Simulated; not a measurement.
**ZnSnP$_{2}$: density, localisation and related maps**

Input file:

```
crystal:
  lattice:
    - [-2.67005, 2.67005, 5.9228]
    - [2.67005, -2.67005, 5.9228]
    - [2.67005, 2.67005, -5.9228]
  atoms:
    - { symbol: Zn, position: [0.75, 0.25, 0.5] }
    - { symbol: Zn, position: [0.0, 0.0, 0.0] }
    - { symbol: Sn, position: [0.25, 0.75, 0.5] }
    - { symbol: Sn, position: [0.5, 0.5, 0.0] }
    - { symbol: P, position: [0.375, 0.3504879709, 0.4754879709] }
    - { symbol: P, position: [0.6495120291, 0.125, 0.0245120291] }
    - { symbol: P, position: [0.1004879709, 0.625, 0.9754879709] }
    - { symbol: P, position: [0.875, 0.8995120291, 0.5245120291] }
basis:
  ecutwfc: 520.0
kpoints:
  mp_grid: { grid: [8, 8, 8] }
hamiltonian:
  xc: pbesol
scf:
  occupations: { method: gaussian, width: 0.05 }
output:
  forces: true
  stress: true
  eigenvalues: true
  write_density: true
  write_potential: true
  elf: true
  volumetric_format: npy
```

Run with:

```sh
dft run input.yaml --threads 2 --pin off --max-ram 4096MiB --backend cpu --events-out ev --progress --plain --runs-dir out
```

Below, planes, directions and counts refer to the conventional cell (a = 5.34 Å, b = 5.34 Å, c = 11.85 Å, α = 90.00°, β = 90.00°, γ = 90.00°).

Space group I-42d; a cell that goes back to a database of computed crystals (as listed there, or changed since), not necessarily the ambient phase; computed pressure about 4 GPa in this cell.

These are results of DFT PBEsol, scalar-relativistic, plane waves, PAW, not measurements.

The density is the valence pseudo-density of a PAW calculation; it isn't the true density close to the nuclei.

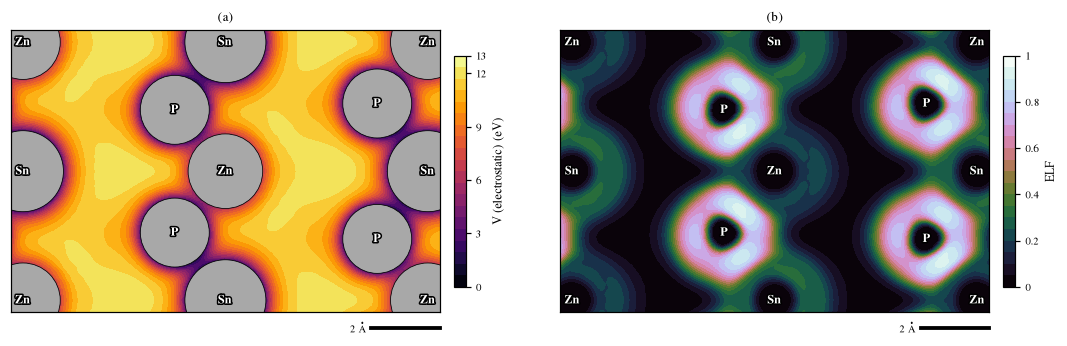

Figure 1. (a) electrostatic potential energy of an electron; (b) electron localisation function on the (110) plane of the conventional cell. Grey discs cover the atomic cores in the potential map.

Q: Read the bonding off the picture.

A: The section cuts through Zn, Sn and P sites. Zn–P (2.33 Å): the ELF peaks at about 0.90 in the valence shell of P, 0.7 Å from its nucleus, and is about 0.60 at the midpoint. Sn–P (2.47 Å): the ELF peaks at about 0.85 in the valence shell of P, 0.9 Å from its nucleus, and is about 0.65 at the midpoint. Outside the cores the potential energy rises away from the atoms and is highest about 2.4 Å from the nearest atoms; its zero is arbitrary.

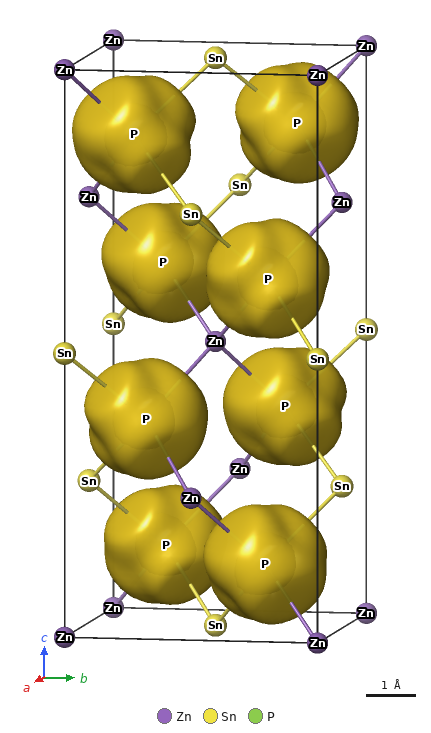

Figure 2. Isosurface of the electron localisation function at 0.65 (yellow), seen slightly off an axis. Core shells and regions of very low density are left out. Sticks mark near contacts.

Q: Identify the bonds, lone pairs and shells in this picture.

A: The ELF exceeds this value in eight regions on P in which the atom's valence shell and bonds are merged, counted in one cell of 16 atoms. Regions shared between cells count once.

Q: Metal or insulator at this level of theory?

A: It is gapped, with a Kohn–Sham gap of 0.73 eV on the k-point mesh, an upper bound to the gap of this method.

Timing: the PBEsol single point behind this (8 atoms in its input) took 22 s of wall time on 2 threads of Intel Xeon 6975P-C (Granite Rapids), with a peak memory of 0.84 GiB. The host was shared, so the time is rough. The program was a development build.
